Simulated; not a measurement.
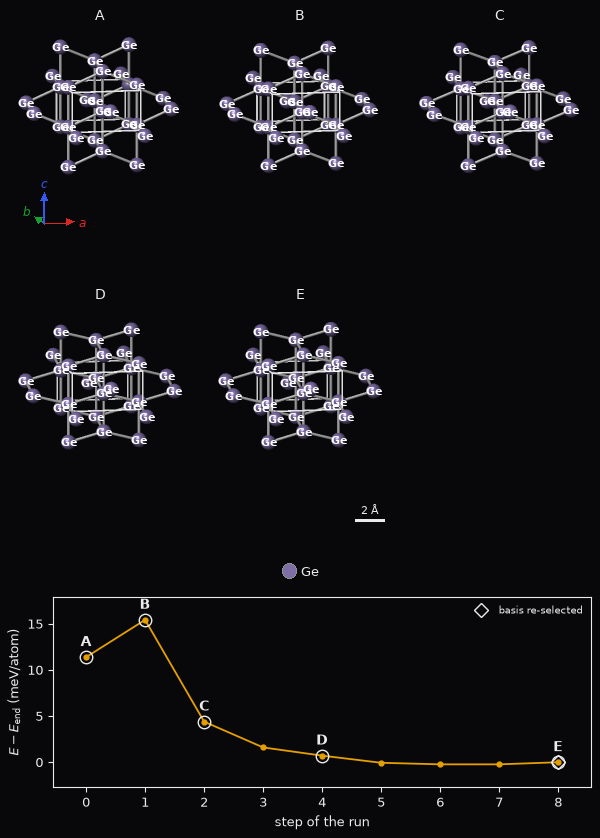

Frames of a relaxation of crystalline Ge (set up in Imma), marked on the history of the run. A ball-and-stick model of the conventional cell (2 times the calculation's cell), seen slightly off an axis. Lengths and directions refer to the drawn axes.

The run lets cell and atoms move.

Computed with Kohn-Sham DFT of a periodic cell, PBEsol, built-in PAW.

The input:
```yaml
crystal:
  lattice:
    - [-2.495898, 2.650863, 1.436947]
    - [2.495898, -2.650863, 1.436947]
    - [2.495898, 2.650863, -1.436947]
  atoms:
    - { symbol: Ge, position: [0.314057, 0.064057, 0.25] }
    - { symbol: Ge, position: [0.685943, 0.935943, 0.75] }
hamiltonian:
  xc: pbesol
  pseudopotentials: { kind: paw }
kpoints:
  mp_grid: { grid: [11, 11, 11] }
scf:
  occupations: { method: fermi_dirac, width: 0.05 }
output:
  forces: true
  stress: true
  eigenvalues: true
relax:
  f_tol: 0.01
  max_steps: 40
  cell: { stress_tol: 0.05, p_target: 2.0 }
```

Launched with:
```bash
dft run input.yaml --threads 2 --pin off --max-ram 5632MiB --backend cpu --events-out ev --progress --plain --runs-dir out
```

Q: What happens along the run?

A: The largest moves relative to the cell, 0.17 Å, are those of Ge atoms. The drawn cell changes as follows: a 4.992 → 5.099 Å (+2.1 %), b 5.302 → 5.097 Å (−3.9 %), c 2.874 → 2.761 Å (−3.9 %); the volume changes by −5.6 %. Among the contacts that change: Ge–Ge 2.874 → 2.761 Å, Ge–Ge 2.715 → 2.641 Å, Ge–Ge 2.676 → 2.641 Å. Among the angles between lasting bonds that change: Ge–Ge–Ge 133.6° → 149.8°, Ge–Ge–Ge 164.2° → 149.6°, Ge–Ge–Ge 113.2° → 105.1°. The space group (tolerance 0.01 Å) goes from Imma (No. 74) to I4_1/amd (No. 141). Over 7 accepted moves (8 points after the start) the energy falls by 11.4 meV per atom. With the target pressure of 2 GPa, the enthalpy E + pV changes by −24.8 meV per atom. The largest force component goes from 0.059 to 0.00024 eV/Å. The pressure goes from −2.49 to 1.99 GPa. At 1 point the geometry stayed and the basis and grid were re-selected for the new cell (energy shift of 0.2 meV per atom at most each time). Energy changes below include the shifts from bases selected anew. From step 0 to 1: volume −8.1 %, energy +4.0 meV per atom. From step 1 to 2: Ge atoms move most (0.02 Å), volume +2.8 %, energy −11.0 meV per atom. From step 2 to 4: Ge atoms move most (0.14 Å), volume −0.3 %, energy −3.7 meV per atom. From step 4 to 8: volume +0.2 %, energy −0.7 meV per atom.

```csv
step,"E − E(0), meV/atom","largest force component, eV/Å","pressure, GPa","volume, Å³/atom",note
0,0.00,0.0589,-2.49,19.014,
1,4.04,0.0600,4.47,17.480,
2,-6.99,0.0591,1.93,17.963,
3,-9.79,0.0484,1.88,17.960,
4,-10.68,0.0205,2.15,17.913,
5,-11.45,0.0217,1.96,17.949,
6,-11.62,0.0012,1.99,17.942,
7,-11.62,0.0002,1.99,17.942,
8,-11.39,0.0002,1.99,17.942,"same geometry, new basis"
```

Run time: the PBEsol cell relaxation behind this (2 atoms in its input) took 30 s (wall time) on 2 threads of Arm Neoverse V2, with a peak memory of 0.42 GiB. The host was shared, so the time is rough. The program was a development build.
